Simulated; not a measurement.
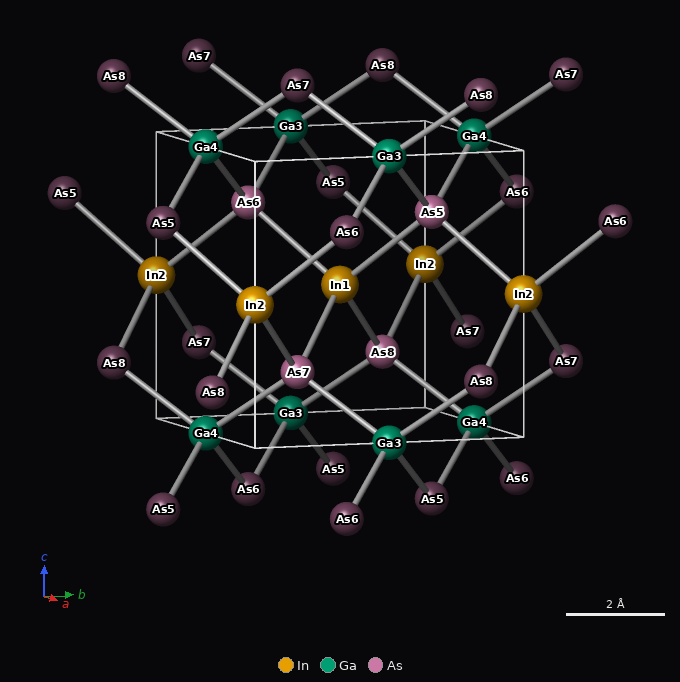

**Figure 1.** The structure as given in the input (ball-and-stick view of the cell of the calculation, seen slightly off an axis; neighbours outside the cell are drawn fainter; atoms are numbered from 1 in the order of the input). Near neighbours in the crystal (not all of them lie inside the picture): In has 4 As at 2.62 Å; Ga has 4 As at 2.48 Å; As has 2 Ga at 2.48 Å and 2 In at 2.62 Å.

# From InGaAs2 to InGaP2

System: InGaAs2 (8 atoms in the cell).
Method of run A: DFT r2SCAN, scalar-relativistic, plane waves, PAW, no spin polarisation.
System of run B: InGaP2 (P-4m2, 8 atoms in the cell).

On run A: The structure derives from a Materials Project entry. On run B: The structure derives from a Materials Project entry. It belongs to a series of runs on one base structure; here: 4 of 4 As sites taken by P, cell and atoms relaxed. Text and figures count atoms from 1; the logs count them from 0 in places.

**Input, run A**
```yaml
crystal:
  lattice:
    - [4.1532821665, -4.1532821665, 0.0]
    - [4.1532821665, 4.1532821665, 0.0]
    - [0.0, 0.0, 5.9223026428]
  atoms:
    - { symbol: In, position: [0.5, 0.5, 0.5] }
    - { symbol: In, position: [0.0, 0.0, 0.5] }
    - { symbol: Ga, position: [0.0, 0.5, 0.0] }
    - { symbol: Ga, position: [0.5, 0.0, 0.0] }
    - { symbol: As, position: [0.75, 0.75, 0.7698871156] }
    - { symbol: As, position: [0.25, 0.25, 0.7698871156] }
    - { symbol: As, position: [0.75, 0.25, 0.2301128844] }
    - { symbol: As, position: [0.25, 0.75, 0.2301128844] }
basis:
  ecutwfc: 500
kpoints:
  mp_grid: { grid: [6, 6, 6] }
hamiltonian:
  xc: r2scan
scf:
  occupations: { method: gaussian, width: 0.01 }
output:
  forces: true
  stress: true
  eigenvalues: true
relax:
  adjacent_minimum: "off"
  f_tol: 0.015
  max_steps: 60
  cell: { stress_tol: 0.15 }
```

Launched with:
```bash
dft run input.yaml --threads 1 --pin off --max-ram 2560MiB --backend cpu --events-out ev --progress --plain --runs-dir out
```

Hardware: 1 thread of Arm Neoverse V2, 24 GiB of memory available, shared host.

**Output, shortened to warnings, some set-up lines, iterations and results (run A)**
```
Basis set: ecut = 500 eV, 5177 PW (Γ), exchange–correlation on 180×180×180 points (64 copies of the dense FFT grid, shifted against one another)
Symmetry: 16 space group operations
k-points: 40 of 216 (time reversal used)
Initial density: superposition of atomic densities (neutral atoms: chi_scale 0, normalization atom), corrected by the library's trained network
[...]
SCF iter   1: F=—  HF=-38265.652674 eV  |F-HF|=—  |Δ(HF+E_count)|=         —  Δρ=7.03e-3  dr2=4.43e-2  dr2_τ=2.46e-2  ethr=1.77e-3  ⟨swp⟩=6.2  Hψ=10450  notcnv=0  defer=11
SCF iter   2: F=—  HF=-38265.681523 eV  |F-HF|=—  |Δ(HF+E_count)|=   2.88e-2  Δρ=2.27e-3  dr2=6.95e-3  dr2_τ=2.14e-4  ethr=3.95e-5  ⟨swp⟩=3.0  Hψ=5814  notcnv=0  defer=268
SCF iter   3: F=—  HF=-38265.681559 eV  |F-HF|=—  |Δ(HF+E_count)|=   3.63e-5  Δρ=1.48e-3  dr2=2.52e-3  dr2_τ=3.58e-5  ethr=6.20e-6  ⟨swp⟩=2.0  Hψ=4104  notcnv=0  defer=268
SCF iter   4: F=—  HF=-38265.681918 eV  |F-HF|=—  |Δ(HF+E_count)|=   3.59e-4  Δρ=2.63e-4  dr2=1.71e-4  dr2_τ=3.16e-6  ethr=2.25e-6  ⟨swp⟩=2.0  Hψ=4104  notcnv=0  defer=268
SCF iter   5: F=—  HF=-38265.681962 eV  |F-HF|=—  |Δ(HF+E_count)|=   4.40e-5  Δρ=8.58e-5  dr2=2.06e-5  dr2_τ=3.07e-7  ethr=1.52e-7  ⟨swp⟩=2.0  Hψ=4692  notcnv=0  defer=268
[... 6 lines ...]
SCF iter   2: F=—  HF=-38265.681944 eV  |F-HF|=—  |Δ(HF+E_count)|=   2.29e-5  Δρ=1.36e-6  dr2=4.54e-9  dr2_τ=6.39e-11  ethr=7.85e-12  ⟨swp⟩=3.0  Hψ=6531  notcnv=0
SCF iter   3: F=—  HF=-38265.681944 eV  |F-HF|=—  |Δ(HF+E_count)|=  9.02e-10  Δρ=7.04e-7  dr2=1.25e-9  dr2_τ=1.24e-11  ethr=4.06e-12  ⟨swp⟩=2.0  Hψ=4105  notcnv=0
SCF iter   4: F=-38265.681944 eV  HF=-38265.681944 eV  |F-HF|=2.47e-10  |Δ(HF+E_count)|=  9.46e-10  Δρ=3.46e-7  dr2=2.08e-10  dr2_τ=8.00e-12  ethr=1.00e-12  ⟨swp⟩=4.8  …
SCF 2 converged in 4 iterations: F = -38265.681944 eV  dr2 = 2.08e-10
relax step   2: F+E_penalty+E_count = -38265.68194414 eV  Δ(F+E_penalty+E_count) = -1.251e-9 eV  max|allowed force component| = 2.337e-3 eV/Å  Δτ_max = 0.0000 Å  P = -0.022 …
basis re-selected at this cell: Δ(F+E_penalty+E_count) = -1.251e-9 eV, ΔP = +0.000 GPa vs the last step (what re-selecting the basis moved, of the pressure what is left beyond the Pulay correction that the steps carried, after the strain that the cell walked since its last selection, with what the …
SCF converged after 4 iterations
Free energy (F): -38265.681944 eV
Harris-Foulkes:  -38265.681944 eV  (|F-HF|=2.47e-10)
Internal energy: -38265.681944 eV  (E = F + TS)
E sigma→0 (E₀):  -38265.681944 eV
Fermi energy:    7.740654 eV
--- Per-component energies (eV) ---
  E_band       = -1346.065477
  E_kinetic    = 1128.623860
  E_local      = -14577.226062  (includes V_loc(G=0)·N_el)
  E_nonlocal   = -1089.596333
  E_hartree    = 7211.306807
  E_xc         = -822.226299
  E_vxc        = -668.167194  (∫ρ·V_xc dr)
  E_paw        = -19770.703986  (= ΣΔE_a)
  E_vpaw       = -600.846894  (= ΣTr[D̂ρ^β])
  E_aug_tail   = -0.000092  (compensation charges beyond the density's cutoff)
  E_vtau       = 38.532711  (kinetic-family band-sum trace: ∫τ·v_τ [+ j·A + Jᵃ·Aᵃ] dr)
  E_ewald      = -10340.655160
  E_core_change = -5.204679  (= ΣΔE_core)
  E_smearing   = -0.000000  (= −TS)
  E_closure    = -0.000000  (closes the sum)
  Σ components = -38265.681944   (vs F -38265.681944, Δ=0.00e0)
--- Forces (eV/Å), atoms counted from 1 ---
  atom   1  In    -0.00000000    -0.00000000     0.00000000
  atom   2  In    -0.00000000    -0.00000000     0.00000000
  atom   3  Ga    -0.00000000     0.00000000     0.00000000
  atom   4  Ga    -0.00000000    -0.00000000     0.00000000
  atom   5  As     0.00000000     0.00000000     0.00233731
  atom   6  As     0.00000000     0.00000000     0.00233731
  atom   7  As     0.00000000    -0.00000000    -0.00233731
  atom   8  As     0.00000000     0.00000000    -0.00233731
  max |Σ_I F_I| component: 2.44e-16 eV/Å
--- Stress (GPa, compression-positive) ---
       -0.034169      -0.000000       0.000000
        0.000000      -0.034169       0.000000
        0.000000       0.000000       0.002572
  P = ⅓ Tr σ = -0.0219 GPa (-0.219 kbar)
--- Relaxed structure (1 steps of the walk, 1 accepted, 1 SCFs on fresh bases) ---
  F+E_penalty+E_count = -38265.68194414 eV   max|allowed force component| = 2.337e-3 eV/Å   (the final SCF, on the basis selected at the relaxed cell)
  cell:  # Å, volume = 204.3165 Å³
[...]
```

The input of run B differs as follows (lines with − go, lines with + come):
```diff
-    - [4.1532821665, -4.1532821665, 0.0]
-    - [4.1532821665, 4.1532821665, 0.0]
-    - [0.0, 0.0, 5.9223026428]
+    - [4.0025418404, -4.0025418404, 0.0]
+    - [4.0025418404, 4.0025418404, 0.0]
+    - [0.0, 0.0, 5.717987371]
-    - { symbol: As, position: [0.75, 0.75, 0.7698871156] }
-    - { symbol: As, position: [0.25, 0.25, 0.7698871156] }
-    - { symbol: As, position: [0.75, 0.25, 0.2301128844] }
-    - { symbol: As, position: [0.25, 0.75, 0.2301128844] }
+    - { symbol: P, position: [0.75, 0.75, 0.7713876099] }
+    - { symbol: P, position: [0.25, 0.25, 0.7713876099] }
+    - { symbol: P, position: [0.75, 0.25, 0.2286123901] }
+    - { symbol: P, position: [0.25, 0.75, 0.2286123901] }
```

Predict how the results change.

The total energies belong to different systems, so their difference says nothing on which is more stable or more accurate. The gap on the mesh goes from 0.30 to 1.36 eV. The volume per atom goes from 25.54 to 22.90 Å³. The SCF takes 11 iterations over all geometry steps against 12. On the same kind of shared host run B took about 0.66 times as long.

**Output, shortened to warnings, some set-up lines, iterations and results (run B)**
```
Basis set: ecut = 500 eV, 4681 PW (Γ), exchange–correlation on 180×180×180 points (64 copies of the dense FFT grid, shifted against one another)
Symmetry: 16 space group operations
k-points: 40 of 216 (time reversal used)
Initial density: superposition of atomic densities (neutral atoms: chi_scale 0, normalization atom), corrected by the library's trained network
[...]
SCF iter   1: F=—  HF=-21844.187536 eV  |F-HF|=—  |Δ(HF+E_count)|=         —  Δρ=7.63e-3  dr2=6.78e-2  dr2_τ=3.64e-2  ethr=1.77e-3  ⟨swp⟩=8.8  Hψ=8236  notcnv=0
SCF iter   2: F=—  HF=-21844.219381 eV  |F-HF|=—  |Δ(HF+E_count)|=   3.18e-2  Δρ=2.35e-3  dr2=6.29e-3  dr2_τ=3.29e-4  ethr=9.42e-5  ⟨swp⟩=3.0  Hψ=3932  notcnv=0  defer=111
SCF iter   3: F=—  HF=-21844.218570 eV  |F-HF|=—  |Δ(HF+E_count)|=   8.10e-4  Δρ=1.64e-3  dr2=2.51e-3  dr2_τ=5.67e-5  ethr=8.74e-6  ⟨swp⟩=2.1  Hψ=3303  notcnv=0  defer=111
SCF iter   4: F=—  HF=-21844.218885 eV  |F-HF|=—  |Δ(HF+E_count)|=   3.14e-4  Δρ=5.60e-4  dr2=3.79e-4  dr2_τ=6.77e-6  ethr=3.49e-6  ⟨swp⟩=3.0  Hψ=3296  notcnv=0  defer=111
SCF iter   5: F=—  HF=-21844.218946 eV  |F-HF|=—  |Δ(HF+E_count)|=   6.17e-5  Δρ=8.65e-5  dr2=1.61e-5  dr2_τ=6.41e-7  ethr=5.26e-7  ⟨swp⟩=2.6  Hψ=2875  notcnv=0  defer=111
[... 5 lines ...]
SCF iter   2: F=—  HF=-21844.218921 eV  |F-HF|=—  |Δ(HF+E_count)|=   3.16e-5  Δρ=2.14e-6  dr2=1.36e-8  dr2_τ=7.71e-10  ethr=4.12e-11  ⟨swp⟩=3.9  Hψ=3880  notcnv=0
SCF iter   3: F=—  HF=-21844.218921 eV  |F-HF|=—  |Δ(HF+E_count)|=   7.06e-9  Δρ=9.25e-7  dr2=1.26e-9  dr2_τ=2.64e-10  ethr=1.88e-11  ⟨swp⟩=2.0  Hψ=3199  notcnv=0
SCF iter   4: F=-21844.218921 eV  HF=-21844.218921 eV  |F-HF|=6.18e-11  |Δ(HF+E_count)|=  7.71e-10  Δρ=3.57e-7  dr2=2.79e-10  dr2_τ=3.56e-11  ethr=1.00e-12  ⟨swp⟩=5.8  …
SCF 2 converged in 4 iterations: F = -21844.218921 eV  dr2 = 2.79e-10
relax step   2: F+E_penalty+E_count = -21844.21892125 eV  Δ(F+E_penalty+E_count) = -3.845e-9 eV  max|allowed force component| = 5.571e-3 eV/Å  Δτ_max = 0.0000 Å  P = -0.008 …
basis re-selected at this cell: Δ(F+E_penalty+E_count) = -3.845e-9 eV, ΔP = +0.000 GPa vs the last step (what re-selecting the basis moved, of the pressure what is left beyond the Pulay correction that the steps carried, after the strain that the cell walked since its last selection, with what the …
SCF converged after 4 iterations
Free energy (F): -21844.218921 eV
Harris-Foulkes:  -21844.218921 eV  (|F-HF|=6.18e-11)
Internal energy: -21844.218921 eV  (E = F + TS)
E sigma→0 (E₀):  -21844.218921 eV
Fermi energy:    7.492679 eV
--- Per-component energies (eV) ---
  E_band       = -265.107576
  E_kinetic    = 996.066904
  E_local      = -7262.138157  (includes V_loc(G=0)·N_el)
  E_nonlocal   = 1724.447616
  E_hartree    = 3173.819880
  E_xc         = -759.179843
  E_vxc        = -591.027460  (∫ρ·V_xc dr)
  E_paw        = -14683.268869  (= ΣΔE_a)
  E_vpaw       = -1512.530472  (= ΣTr[D̂ρ^β])
  E_aug_tail   = -0.000058  (compensation charges beyond the density's cutoff)
  E_vtau       = 32.433588  (kinetic-family band-sum trace: ∫τ·v_τ [+ j·A + Jᵃ·Aᵃ] dr)
  E_ewald      = -5034.227977
  E_core_change = 0.261583  (= ΣΔE_core)
  E_smearing   = -0.000000  (= −TS)
  E_closure    = -0.000000  (closes the sum)
  Σ components = -21844.218921   (vs F -21844.218921, Δ=0.00e0)
--- Forces (eV/Å), atoms counted from 1 ---
  atom   1  In    -0.00000000     0.00000000     0.00000000
  atom   2  In    -0.00000000     0.00000000     0.00000000
  atom   3  Ga    -0.00000000    -0.00000000     0.00000000
  atom   4  Ga    -0.00000000    -0.00000000     0.00000000
  atom   5  P      0.00000000    -0.00000000    -0.00557103
  atom   6  P      0.00000000    -0.00000000    -0.00557103
  atom   7  P      0.00000000     0.00000000     0.00557103
  atom   8  P      0.00000000     0.00000000     0.00557103
  max |Σ_I F_I| component: 6.94e-17 eV/Å
--- Stress (GPa, compression-positive) ---
       -0.012826      -0.000000       0.000000
       -0.000000      -0.012826       0.000000
        0.000000      -0.000000       0.001438
  P = ⅓ Tr σ = -0.0081 GPa (-0.081 kbar)
--- Relaxed structure (1 steps of the walk, 1 accepted, 1 SCFs on fresh bases) ---
  F+E_penalty+E_count = -21844.21892125 eV   max|allowed force component| = 5.571e-3 eV/Å   (the final SCF, on the basis selected at the relaxed cell)
  cell:  # Å, volume = 183.2082 Å³
[...]
```

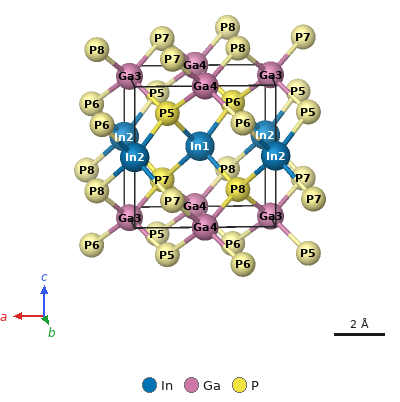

**Figure 2.** The input structure of run B (ball-and-stick view of the cell of the calculation, seen at an oblique angle; neighbours outside the cell are drawn fainter; atoms are numbered from 1 in the order of the input).

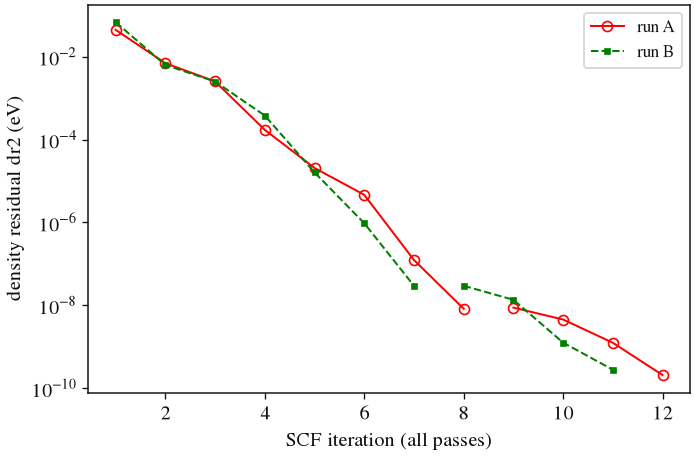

**Figure 3.** Convergence of the two runs: density residual dr2 against the SCF iteration. A break in a curve parts two SCF passes. Run A takes 12 iterations in all, and run B takes 11.

**The two runs side by side**

| quantity | run A | run B |
| --- | --- | --- |
| outcome | converged | converged |
| free energy per atom (eV) | −4783.2102 | −2730.5274 |
| gap on the mesh (eV) | 0.30 | 1.36 |
| pressure (GPa) | −0.02 | −0.01 |
| volume per atom (Å³) | 25.54 | 22.90 |
| largest force (eV/Å) | 0.002 | 0.006 |
| SCF iterations | 12 | 11 |
| irreducible k-points | 40 | 40 |
| wall time (shared host) | 3.4 min | 2.2 min |
